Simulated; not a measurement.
Crystal: Pt, the geometry relaxed with DFT, revPBE, plane waves (420 eV) with PAW, scalar-relativistic; the starting structure was generated, so it need not be a known form of this composition.

```
Pt
1.0
     2.80211    0.00000    0.00000
    -1.40105    2.42670    0.00000
     0.00000    0.00000    9.35859
Pt
4
Direct
  0.00000 0.00000 0.00000
  0.00000 0.00000 0.50000
  0.33333 0.66667 0.25000
  0.66667 0.33333 0.75000
```

What does its first Brillouin zone look like, and which path through it is standard?

It has a primitive hexagonal lattice (hP; extended symbol hP2). The zone is a hexagonal prism in its combinatorial type: 8 faces (6 with 4 edges, 2 with 6 edges), 18 edges, 12 vertices. Path: Γ–M–K–Γ–A–L–H–A | L–M | H–K.

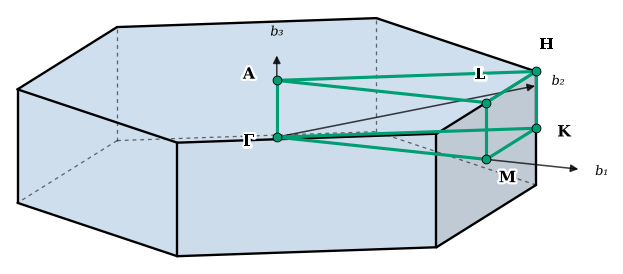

Labels and path follow the convention of Hinuma et al. (2017), as computed by seekpath; the arrows show the directions of the reciprocal primitive vectors b₁, b₂, b₃, in which coordinates are given; lengths include the factor 2π.

| point | k₁ | k₂ | k₃ | length of k (1/Å) |
| --- | --- | --- | --- | --- |
| Γ | 0 | 0 | 0 | 0.000 |
| A | 0 | 0 | 1/2 | 0.336 |
| K | 1/3 | 1/3 | 0 | 1.495 |
| H | 1/3 | 1/3 | 1/2 | 1.532 |
| M | 1/2 | 0 | 0 | 1.295 |
| L | 1/2 | 0 | 1/2 | 1.337 |

The revPBE relaxation behind this (4 atoms in its input) took 22 s on 2 threads (processor not recorded). The program was a development build.
